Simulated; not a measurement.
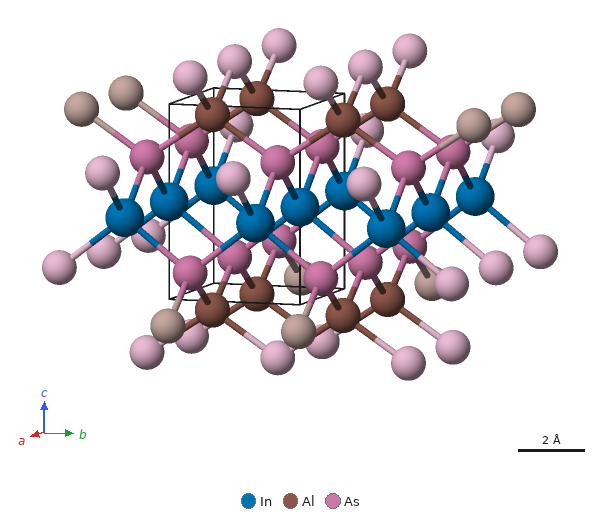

Figure 1. The structure as given in the input (ball-and-stick view of the cell of the calculation, repeated 2 × 2 × 1, seen slightly off an axis; neighbours outside the cell are drawn fainter). Near neighbours in the crystal (not all of them lie inside the picture): In has 4 As at 2.65 Å; Al has 4 As at 2.52 Å; As has 2 Al at 2.52 Å and 2 In at 2.65 Å.

**Geometry relaxation, with input and output: AlInAs2**

System: AlInAs2 (P-4m2, 4 atoms in the cell).
Method: DFT, PBE, plane waves, PAW, no spin polarisation.

The structure was made by swapping elements on the sites of another compound; it need not be a known phase.

### Input file
```yaml
crystal:
  lattice:
    - [4.2034871553, 0.0, 0.0]
    - [0.0, 4.2034871553, 0.0]
    - [0.0, 0.0, 5.9917665547]
  atoms:
    - { symbol: In, position: [0.0, 0.0, 0.5] }
    - { symbol: Al, position: [0.5, 0.5, 0.0] }
    - { symbol: As, position: [0.5, 0.0, 0.7692714417] }
    - { symbol: As, position: [0.0, 0.5, 0.2307285583] }
basis:
  ecutwfc: 420
  ecutrho_ratio: 12
kpoints:
  mp_grid: { grid: [8, 8, 6] }
hamiltonian:
  xc: pbe
scf:
  occupations: { method: gaussian, width: 0.02 }
output:
  forces: true
  eigenvalues: true
  stress: true
relax:
  adjacent_minimum: "off"
  f_tol: 0.01
  max_steps: 60
  cell: { stress_tol: 0.1 }
```

Launch command:
```bash
dft run input.yaml --threads 1 --pin off --max-ram 2560MiB --backend cpu --events-out ev --progress --plain --runs-dir out
```

### What the program printed
```
Engine: dft, x86_64-unknown-linux-gnu
Pseudopotentials: kind: paw
Pseudopotential: In, paw, valence charge 13, recommended cutoff 420 eV (normal), In.paw
Pseudopotential: Al, paw, valence charge 3, recommended cutoff 420 eV (normal), Al.paw
Pseudopotential: As, paw, valence charge 15, recommended cutoff 420 eV (normal), As.paw
Functional definition: PBE
  parameter kappa = 0.804
  parameter beta = 0.06672455060314922
  exchange = pbe_x(kappa = kappa, mu = beta*pi^2/3)
  correlation = pbe_c(beta = beta)
Crystal: 4 atoms, lattice volume = 105.870 Å³
Basis set: ecut = 420 eV, 2049 PW (Γ), exchange–correlation on 100×100×144 points (8 copies of the dense FFT grid, shifted against one another)
Bands: 28, of which v1, the nominal top of the filled ones, is band 23 counted from 1 (22 counted from 0)
Symmetry: 8 space group operations
Space group: P-4m2 (ITA 115), of the structure as read, at distance tolerance 4.7e-5 Å
k-points: 60 of 384 (time reversal used)
Non-local potential: In, projectors of the file, l = 0: 2, l = 1: 2, l = 2: 2, l = 3: 2
Non-local potential: Al, projectors of the file, l = 0: 2, l = 1: 2, l = 2: 1
Non-local potential: As, projectors of the file, l = 0: 2, l = 1: 2, l = 2: 3, l = 3: 1
PAW form: soft (Blöchl's): semilocal exchange-correlation on the pseudo side does not see the compensation charge
PAW one-centre angular grid: In, 590 points (default); XC on 64 Gauss nodes
PAW one-centre angular grid: Al, 110 points (default); XC on 64 Gauss nodes
PAW one-centre angular grid: As, 590 points (default); XC on 64 Gauss nodes
Initial density: superposition of atomic densities (neutral atoms: chi_scale 0, normalization atom), corrected by the library's trained network
Initial wavefunctions: pseudopotential atomic-orbital guess
Functional: x = pbe(κ = 0.804, μ = 0.2195149727645171), c = pbe(β = 0.06672455060314922)
SCF iter   1: F=—  HF=-15849.021935 eV  |F-HF|=—  |Δ(HF+E_count)|=         —  Δρ=2.07e-3  dr2=9.07e-3  ethr=1.77e-3  ⟨swp⟩=7.0  Hψ=7719  notcnv=0
preconditioner: auto → Resta (q_TF=auto, 2.374 Å⁻¹)  ε∞=3.4  [insulator: Δε(μ)=0.429 eV  Ē_g=11.978 eV  σ=0.020 eV  W_gap=1.00  n_scr=28 (ndim 8)  ℏωp=18.4 eV  f_vac=0.056  D(μ)=0.00/eV (n_scr^D=0)  ε∞_Penn≈3.4]
SCF iter   2: F=—  HF=-15849.018234 eV  |F-HF|=—  |Δ(HF+E_count)|=   3.70e-3  Δρ=1.02e-3  dr2=2.00e-3  ethr=1.97e-5  ⟨swp⟩=2.0  Hψ=3179  notcnv=0  defer=59
SCF iter   3: F=—  HF=-15849.017919 eV  |F-HF|=—  |Δ(HF+E_count)|=   3.14e-4  Δρ=3.76e-4  dr2=2.09e-4  ethr=4.35e-6  ⟨swp⟩=2.0  Hψ=2635  notcnv=0  defer=59
SCF iter   4: F=—  HF=-15849.017929 eV  |F-HF|=—  |Δ(HF+E_count)|=   9.30e-6  Δρ=1.47e-4  dr2=3.53e-5  ethr=4.54e-7  ⟨swp⟩=2.2  Hψ=2723  notcnv=0  defer=59
SCF iter   5: F=—  HF=-15849.017955 eV  |F-HF|=—  |Δ(HF+E_count)|=   2.68e-5  Δρ=4.54e-5  dr2=3.26e-6  ethr=7.68e-8  ⟨swp⟩=2.0  Hψ=2983  notcnv=0  defer=59
SCF iter   6: F=—  HF=-15849.017958 eV  |F-HF|=—  |Δ(HF+E_count)|=   2.86e-6  Δρ=2.21e-5  dr2=4.30e-7  ethr=7.09e-9  ⟨swp⟩=2.0  Hψ=3000  notcnv=0  defer=59
SCF iter   7: F=-15849.017959 eV  HF=-15849.017959 eV  |F-HF|=5.65e-8  |Δ(HF+E_count)|=   5.57e-7  Δρ=4.29e-6  dr2=1.83e-8  ethr=2.17e-10  ⟨swp⟩=8.9  Hψ=8003  notcnv=0
SCF 1 converged in 7 iterations: F = -15849.017959 eV  dr2 = 1.83e-8
  greatest PAW one-centre occupation: 0.999 electrons in one spin orbital (limit 2), on the As atom at site 3 (counted from 0), in its partial waves of l = 2
relax step   1: F+E_penalty+E_count = -15849.01795896 eV  Δ(F+E_penalty+E_count) = +0.000e0 eV  max|allowed force component| = 1.512e-1 eV/Å  Δτ_max = 0.0000 Å  P = -0.314 GPa  Ω = 105.870 Å³  (7 SCF iters, dr2 threshold 1.00e-7 eV, accepted)
Crystal: 4 atoms, lattice volume = 105.463 Å³
Basis set: ecut = 420 eV, 2031 PW (Γ), exchange–correlation on 100×100×144 points (8 copies of the dense FFT grid, shifted against one another)
Initial density: handed on by an earlier stage of this run
Initial wavefunctions: those handed on with the density
iter 1 solved again at ethr=1.81e-6 eV; its pass at ethr=3.10e-3 eV (dr2=8.31e-4 eV) is discarded
SCF iter   1: F=—  HF=-15849.020810 eV  |F-HF|=—  |Δ(HF+E_count)|=         —  Δρ=1.00e-3  dr2=8.85e-4  ethr=1.81e-6  ⟨swp⟩=2.0  Hψ=9015  notcnv=0
preconditioner: auto → Resta (q_TF=auto, 2.376 Å⁻¹)  ε∞=3.4  [insulator: Δε(μ)=0.464 eV  Ē_g=11.975 eV  σ=0.020 eV  W_gap=1.00  n_scr=28 (ndim 8)  ℏωp=18.4 eV  f_vac=0.047  D(μ)=0.00/eV (n_scr^D=0)  ε∞_Penn≈3.4]
SCF iter   2: F=—  HF=-15849.020700 eV  |F-HF|=—  |Δ(HF+E_count)|=   1.10e-4  Δρ=5.42e-4  dr2=2.24e-4  ethr=1.81e-6  ⟨swp⟩=1.6  Hψ=1748  notcnv=0
SCF iter   3: F=—  HF=-15849.020685 eV  |F-HF|=—  |Δ(HF+E_count)|=   1.49e-5  Δρ=7.35e-5  dr2=5.60e-6  ethr=4.87e-7  ⟨swp⟩=2.0  Hψ=1873  notcnv=0
SCF iter   4: F=-15849.020686 eV  HF=-15849.020686 eV  |F-HF|=3.14e-8  |Δ(HF+E_count)|=   1.50e-6  Δρ=1.52e-5  dr2=3.41e-7  ethr=8.70e-10  ⟨swp⟩=3.9  Hψ=7546  notcnv=0
SCF 2 converged in 4 iterations: F = -15849.020686 eV  dr2 = 3.41e-7
relax step   2: F+E_penalty+E_count = -15849.02068638 eV  Δ(F+E_penalty+E_count) = -2.727e-3 eV  max|allowed force component| = 6.693e-2 eV/Å  Δτ_max = 0.0220 Å  P = -0.140 GPa  Ω = 105.463 Å³  energy of the carried Pulay correction = +7.837e-5 eV  (4 SCF iters, dr2 threshold 4.00e-7 eV, accepted)
Crystal: 4 atoms, lattice volume = 105.273 Å³
Basis set: ecut = 420 eV, 2007 PW (Γ), exchange–correlation on 100×100×144 points (8 copies of the dense FFT grid, shifted against one another)
iter 1 solved again at ethr=1.31e-7 eV; its pass at ethr=3.10e-3 eV (dr2=6.01e-5 eV) is discarded
SCF iter   1: F=—  HF=-15849.021262 eV  |F-HF|=—  |Δ(HF+E_count)|=         —  Δρ=2.77e-4  dr2=5.86e-5  ethr=1.31e-7  ⟨swp⟩=2.3  Hψ=8825  notcnv=0
preconditioner: auto → Resta (q_TF=auto, 2.377 Å⁻¹)  ε∞=3.4  [insulator: Δε(μ)=0.480 eV  Ē_g=11.989 eV  σ=0.020 eV  W_gap=1.00  n_scr=28 (ndim 8)  ℏωp=18.5 eV  f_vac=0.045  D(μ)=0.00/eV (n_scr^D=0)  ε∞_Penn≈3.4]
SCF iter   2: F=—  HF=-15849.021257 eV  |F-HF|=—  |Δ(HF+E_count)|=   5.50e-6  Δρ=1.51e-4  dr2=1.63e-5  ethr=1.27e-7  ⟨swp⟩=1.2  Hψ=1696  notcnv=0
SCF iter   3: F=—  HF=-15849.021257 eV  |F-HF|=—  |Δ(HF+E_count)|=   6.59e-8  Δρ=1.62e-5  dr2=3.20e-7  ethr=3.54e-8  ⟨swp⟩=2.2  Hψ=2211  notcnv=0
SCF iter   4: F=-15849.021257 eV  HF=-15849.021257 eV  |F-HF|=2.18e-8  |Δ(HF+E_count)|=   1.52e-7  Δρ=6.17e-6  dr2=5.11e-8  ethr=6.09e-10  ⟨swp⟩=5.0  Hψ=7096  notcnv=0
SCF 3 converged in 4 iterations: F = -15849.021257 eV  dr2 = 5.11e-8
relax step   3: F+E_penalty+E_count = -15849.02125683 eV  Δ(F+E_penalty+E_count) = -5.705e-4 eV  max|allowed force component| = 2.238e-3 eV/Å  Δτ_max = 0.0062 Å  P = -0.028 GPa  Ω = 105.273 Å³  energy of the carried Pulay correction = +1.151e-4 eV  (4 SCF iters, dr2 threshold 2.80e-7 eV, accepted)
Initial wavefunctions: pseudopotential atomic-orbital guess (no wavefunctions were taken with the density)
iter 1 solved again at ethr=2.76e-7 eV; its pass at ethr=3.10e-3 eV (dr2=1.27e-4 eV) is discarded
SCF iter   1: F=—  HF=-15849.021141 eV  |F-HF|=—  |Δ(HF+E_count)|=         —  Δρ=9.40e-6  dr2=6.13e-8  ethr=2.76e-7  ⟨swp⟩=2.8  Hψ=11504  notcnv=0
eigensolver tolerance schedule: the retry pair's looser diagonalisation over-reported the residual by 2065.31 of it (diagonalisation noise at 0.22 of the residual, at the tolerance the schedule requests for it); recorded, not acted on — ethr = c·dr2/N_el stays at c = 1.0e-1
preconditioner: auto → Resta (q_TF=auto, 2.377 Å⁻¹)  ε∞=3.4  [insulator: Δε(μ)=0.480 eV  Ē_g=11.989 eV  σ=0.020 eV  W_gap=1.00  n_scr=28 (ndim 8)  ℏωp=18.5 eV  f_vac=0.046  D(μ)=0.00/eV (n_scr^D=0)  ε∞_Penn≈3.4]
SCF iter   2: F=—  HF=-15849.021139 eV  |F-HF|=—  |Δ(HF+E_count)|=   1.64e-6  Δρ=5.27e-6  dr2=2.34e-8  ethr=1.33e-10  ⟨swp⟩=2.7  Hψ=3155  notcnv=0
SCF iter   3: F=—  HF=-15849.021139 eV  |F-HF|=—  |Δ(HF+E_count)|=   2.64e-8  Δρ=2.53e-6  dr2=7.54e-9  ethr=5.09e-11  ⟨swp⟩=2.0  Hψ=2001  notcnv=0
SCF iter   4: F=—  HF=-15849.021139 eV  |F-HF|=—  |Δ(HF+E_count)|=   1.29e-8  Δρ=5.21e-7  dr2=4.36e-10  ethr=1.64e-11  ⟨swp⟩=2.0  Hψ=2160  notcnv=0
SCF iter   5: F=-15849.021139 eV  HF=-15849.021139 eV  |F-HF|=1.64e-11  |Δ(HF+E_count)|=  6.06e-10  Δρ=1.76e-7  dr2=3.03e-11  ethr=1.00e-12  ⟨swp⟩=4.8  Hψ=5567  notcnv=0
SCF 4 converged in 5 iterations: F = -15849.021139 eV  dr2 = 3.03e-11
relax step   4: F+E_penalty+E_count = -15849.02113931 eV  Δ(F+E_penalty+E_count) = +1.175e-4 eV  max|allowed force component| = 2.273e-3 eV/Å  Δτ_max = 0.0000 Å  P = -0.029 GPa  Ω = 105.273 Å³  stress off target by 3.18e-2 GPa  SCF on the basis re-selected at this cell (its energy is not comparable with the rows above)  (5 SCF iters)
```

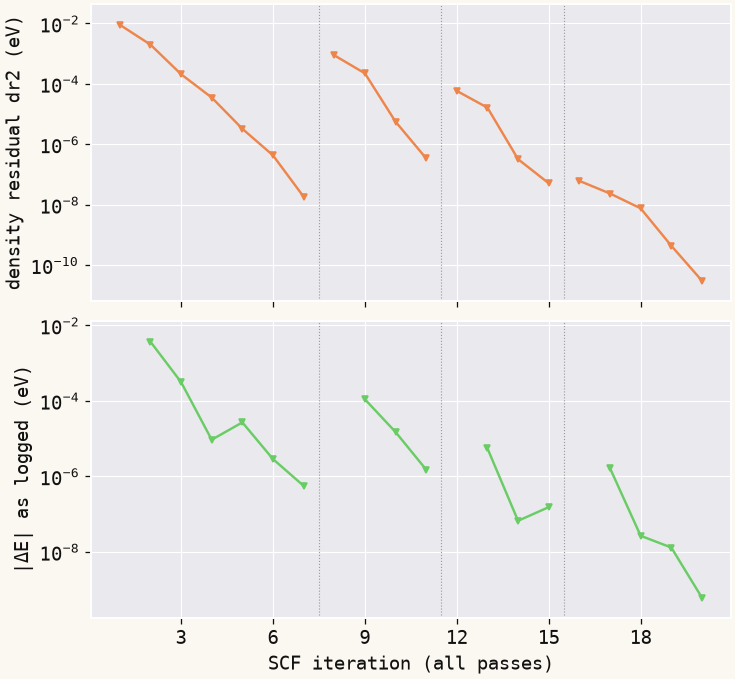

Figure 2. Convergence of the self-consistent field: density residual dr2 and size of the energy change against the SCF iteration. The dotted lines part the SCF passes of the relaxation: geometry steps, rejected trials and re-solves on a re-selected basis. The passes take 7, 4, 4 and 5 iterations.

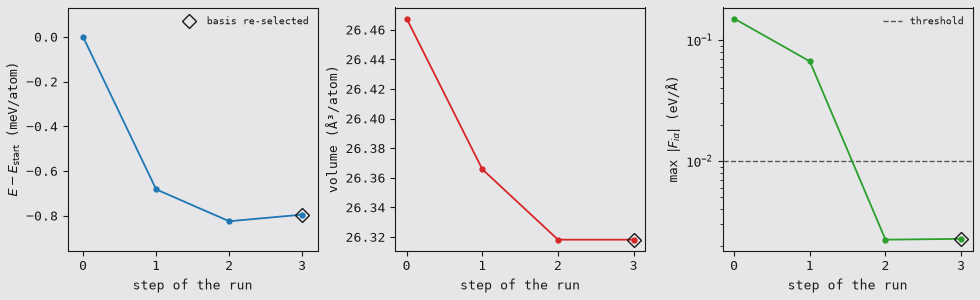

Figure 3. Progress of the relaxation, step by step (the first geometry is step 0 here and step 1 in the log).

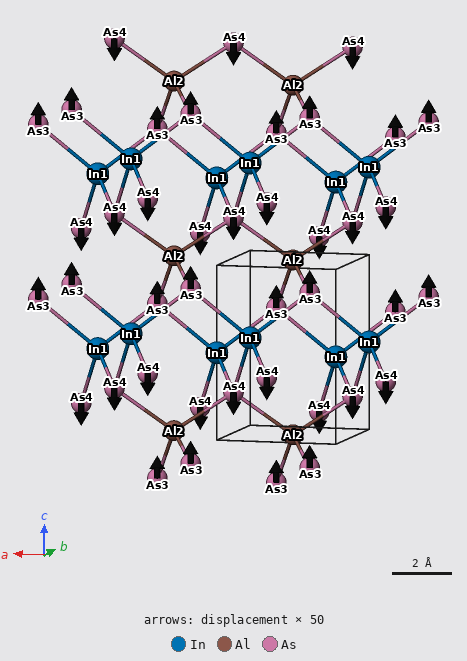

Figure 4. The starting structure with the displacements (without the part carried along by the change of the cell) as black arrows, magnified 50 times (ball-and-stick view of the cell of the calculation, repeated 2 × 1 × 2, with bonded neighbours outside it, seen at an oblique angle). Over 2 geometry steps the energy falls by 0.8 meV per atom. Largest force component: 0.15 eV/Å at the start, 0.0023 eV/Å at the end. Pressure: −0.31 GPa at the start and −0.03 GPa at the end. The largest moves relative to the cell, 0.016 Å, are those of As3 and As4. In and Al stay in place. Cell: a = b stay at 4.203 Å, c 5.992 → 5.960 Å (−0.5 %). Volume −0.6 %. Distances before and after: Al2–As3 2.516 → 2.503 Å, In1–As3 2.650 → 2.654 Å. The space group stays P-4m2 (No. 115). A last SCF at the same geometry on a re-selected plane-wave basis shifts the energy by +0.0 meV per atom. (Atoms are counted from 1 in the order of the input.)

```
basis re-selected at this cell: Δ(F+E_penalty+E_count) = +1.175e-4 eV, ΔP = -0.001 GPa vs the last step (what re-selecting the basis moved, of the pressure what is left beyond the Pulay correction that the steps carried, after the strain that the cell walked since its last selection, with what the two solves' SCF thresholds leave and, on support functions, any second-order correction that the steps lacked; it is no measure of the basis error at this ecutwfc). This SCF's stress stands 3.18e-2 GPa from its target on what of the cell is left free (relax.cell.stress_tol is 1.00e-1 GPa) and its largest allowed force component is 2.27e-3 eV/Å (relax.f_tol is 1.00e-2 eV/Å): within both
SCF converged after 5 iterations
Free energy (F): -15849.021139 eV
Harris-Foulkes:  -15849.021139 eV  (|F-HF|=1.64e-11)
Internal energy: -15849.021139 eV  (E = F + TS)
E sigma→0 (E₀):  -15849.021139 eV
Fermi energy:    6.929508 eV
--- Per-component energies (eV) ---
  E_band       = -602.430915
  E_kinetic    = 471.133493
  E_local      = -5574.764398  (includes V_loc(G=0)·N_el)
  E_nonlocal   = -963.460370
  E_hartree    = 2797.512347
  E_xc         = -412.469668
  E_vxc        = -285.524690  (∫ρ·V_xc dr)
  E_paw        = -8293.768034  (= ΣΔE_a)
  E_vpaw       = 155.160370  (= ΣTr[D̂ρ^β])
  E_aug_tail   = -0.000000  (compensation charges beyond the density's cutoff)
  E_ewald      = -3873.204509
  E_smearing   = -0.000000  (= −TS)
  E_closure    = 0.000000  (closes the sum)
  Σ components = -15849.021139   (vs F -15849.021139, Δ=0.00e0)
--- Forces (eV/Å), atoms counted from 1 ---
  atom   1  In    -0.00000000     0.00000000    -0.00000000
  atom   2  Al    -0.00000000     0.00000000    -0.00000000
  atom   3  As     0.00000000    -0.00000000    -0.00227297
  atom   4  As     0.00000000    -0.00000000     0.00227297
  max |Σ_I F_I| component: 5.00e-16 eV/Å
--- Stress (GPa, compression-positive) ---
       -0.027153       0.000000       0.000000
        0.000000      -0.027153       0.000000
        0.000000       0.000000      -0.031754
  P = ⅓ Tr σ = -0.0287 GPa (-0.287 kbar)
--- Band table (eV; the first three rows and the last of 60) ---
  k-point 0: bands = ["-28.0381", "-28.0381", "-28.0352", "-28.0349", "-28.0215", "-28.0215", "-28.0196", "-28.0190", "-28.0165", "-28.0164", "-7.5651", "-7.4395", "-7.4395", "-7.3812", "-7.3670", "-4.9536", "-3.1414", "1.1620", "4.4362", "4.4362", "6.3968", "6.6893", "6.6893", "7.1691", "8.4567", "8.7825", "10.7101", "10.7101"]
  k-point 1: bands = ["-28.0381", "-28.0381", "-28.0352", "-28.0349", "-28.0215", "-28.0215", "-28.0196", "-28.0190", "-28.0165", "-28.0164", "-7.5667", "-7.4397", "-7.4397", "-7.3804", "-7.3670", "-4.8674", "-3.3276", "1.4473", "4.5249", "4.5249", "5.5113", "6.4604", "6.4604", "7.9307", "8.6104", "9.0070", "10.4366", "11.0623"]
  k-point 2: bands = ["-28.0381", "-28.0381", "-28.0352", "-28.0350", "-28.0215", "-28.0215", "-28.0195", "-28.0191", "-28.0165", "-28.0164", "-7.5699", "-7.4401", "-7.4401", "-7.3790", "-7.3670", "-4.6178", "-3.7537", "2.1556", "4.3832", "4.7673", "4.7673", "5.9810", "5.9810", "8.4902", "9.0909", "9.6103", "9.9028", "11.9203"]
  k-point 59: bands = ["-28.0385", "-28.0380", "-28.0343", "-28.0343", "-28.0223", "-28.0213", "-28.0196", "-28.0196", "-28.0157", "-28.0157", "-7.5379", "-7.5379", "-7.4034", "-7.4012", "-7.3531", "-3.1002", "-3.1002", "1.3234", "1.4839", "3.6492", "3.8602", "3.9834", "3.9834", "10.9989", "10.9989", "11.0006", "11.6591", "11.7713"]
--- Relaxed structure (3 steps of the walk, 3 accepted, 1 SCFs on fresh bases) ---
  F+E_penalty+E_count = -15849.02113931 eV   max|allowed force component| = 2.273e-3 eV/Å   (the final SCF, on the basis selected at the relaxed cell)
  cell:  # Å, volume = 105.2730 Å³
    - [4.20290282083941, 0.0, 1.2995162891207053e-33]
    - [0.0, 4.20290282083941, 0.0]
    - [1.8523663688668e-33, 0.0, 5.959617748042699]
  atoms:
    - { symbol: In, position: [-4.438563898720842e-35, 0.0, 0.49999999999999994] }
    - { symbol: Al, position: [0.49999999999999994, 0.49999999999999994, -1.4475893379191093e-19] }
    - { symbol: As, position: [0.49999999999999994, 0.0, 0.7719084340151057] }
    - { symbol: As, position: [1.8470152997902854e-34, 0.49999999999999994, 0.22809156598489413] }
```

### Trajectory as extended XYZ (Å, eV, eV/Å), 4 frames, from step=1 to step=4
```
4
Lattice="4.2035 0.0000 0.0000 0.0000 4.2035 0.0000 0.0000 0.0000 5.9918" Properties=species:S:1:pos:R:3:forces:R:3 step=1 energy=-15849.01796 pressure_GPa=-0.31
In    0.0000    0.0000    2.9959    0.0000   0.0000   0.0000
Al    2.1017    2.1017    0.0000    0.0000   0.0000   0.0000
As    2.1017    0.0000    4.6093    0.0000   0.0000   0.1512
As    0.0000    2.1017    1.3825    0.0000   0.0000  -0.1512
4
Lattice="4.2046 0.0000 0.0000 0.0000 4.2046 0.0000 0.0000 0.0000 5.9656" Properties=species:S:1:pos:R:3:forces:R:3 step=2 energy=-15849.02069 pressure_GPa=-0.14
In    0.0000    0.0000    2.9828    0.0000   0.0000   0.0000
Al    2.1023    2.1023    0.0000    0.0000   0.0000   0.0000
As    2.1023    0.0000    4.6111    0.0000   0.0000  -0.0669
As    0.0000    2.1023    1.3546    0.0000   0.0000   0.0669
4
Lattice="4.2029 0.0000 0.0000 0.0000 4.2029 0.0000 0.0000 0.0000 5.9596" Properties=species:S:1:pos:R:3:forces:R:3 step=3 energy=-15849.02126 pressure_GPa=-0.03
In    0.0000    0.0000    2.9798    0.0000   0.0000   0.0000
Al    2.1015    2.1015    0.0000    0.0000   0.0000   0.0000
As    2.1015    0.0000    4.6003    0.0000   0.0000  -0.0022
As    0.0000    2.1015    1.3593    0.0000   0.0000   0.0022
4
Lattice="4.2029 0.0000 0.0000 0.0000 4.2029 0.0000 0.0000 0.0000 5.9596" Properties=species:S:1:pos:R:3:forces:R:3 step=4 energy=-15849.02114 pressure_GPa=-0.03
In    0.0000    0.0000    2.9798    0.0000   0.0000   0.0000
Al    2.1015    2.1015    0.0000    0.0000   0.0000   0.0000
As    2.1015    0.0000    4.6003    0.0000   0.0000  -0.0023
As    0.0000    2.1015    1.3593    0.0000   0.0000   0.0023
```

### Results in brief

| quantity | value |
| --- | --- |
| outcome | converged |
| space group (tolerance 0.01 Å) | P-4m2 (115) |
| electrons treated | 46 |
| free energy | −15849.0211 eV |
| Fermi energy | 6.930 eV |
| gap on the k-point mesh | 0.48 eV |
| pressure | −0.03 GPa |
| final volume | 105.27 Å³ |
| largest force (length of the vector) at the end | 0.002 eV/Å |
| final cell | a = 4.203 Å, b = 4.203 Å, c = 5.960 Å, α = 90.00°, β = 90.00°, γ = 90.00° |
| hardware | 1 thread of Intel Xeon (Granite Rapids), 32 GiB of memory available, shared host |
| wall time | 31 s |
| peak memory | 0.61 GiB |

### Notes

Settings chosen away from the usual ones: basis.ecutrho_ratio set to 12.
